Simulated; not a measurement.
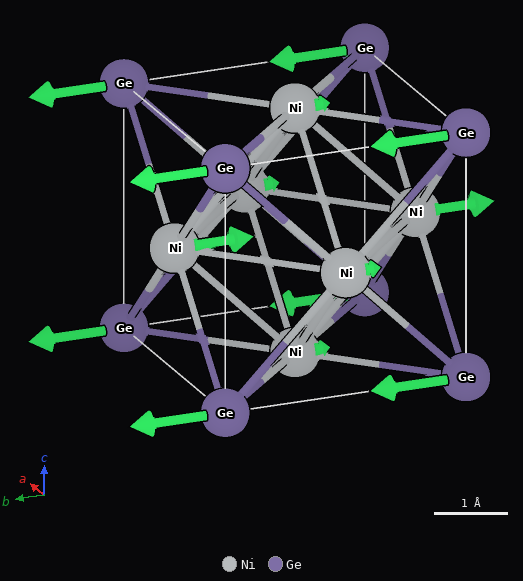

The lowest optical mode of solid Ni$_{3}$Ge, space group Pm-3m (No. 221), at the zone centre. The green arrows are the displacements of the atoms (eigenvector over the root of the mass), of arbitrary overall length and sign. The picture is a ball-and-stick view of the cell of the calculation, seen from a free direction.

Level of theory: DFT PBE, scalar-relativistic, plane waves, PAW. Settings: plane-wave cutoff 420 eV; k-point mesh 12 × 12 × 12; occupations fermi dirac; smearing width 0.15 eV; no spin polarisation.

The frequencies depend somewhat on the k-mesh and the smearing.

### Is the structure stable against all modes at this point?

Yes: this softest mode has a real frequency, and so have all others here. That speaks for this wave vector alone: the rest of the zone wasn't checked in this run. This is the T₁u mode (triply degenerate; one member of the set is drawn) at 161 cm⁻¹, the lowest optical level, infrared-active by symmetry. All motion is along b; the kinetic energy is shared as Ge 63 %, Ni 37 %. The crystal is a metal, so free carriers screen the infrared response.

Time and hardware: a run of the PBE phonon calculation behind this needed 2.3 min on 2 threads of Arm Neoverse V2, with a peak memory of 2.3 GiB. Command: `dft run input.yaml --threads 2 --pin off --max-ram 7168MiB --backend cpu --events-out ev --progress --plain --runs-dir out`. The host was shared, and the program was a development build.
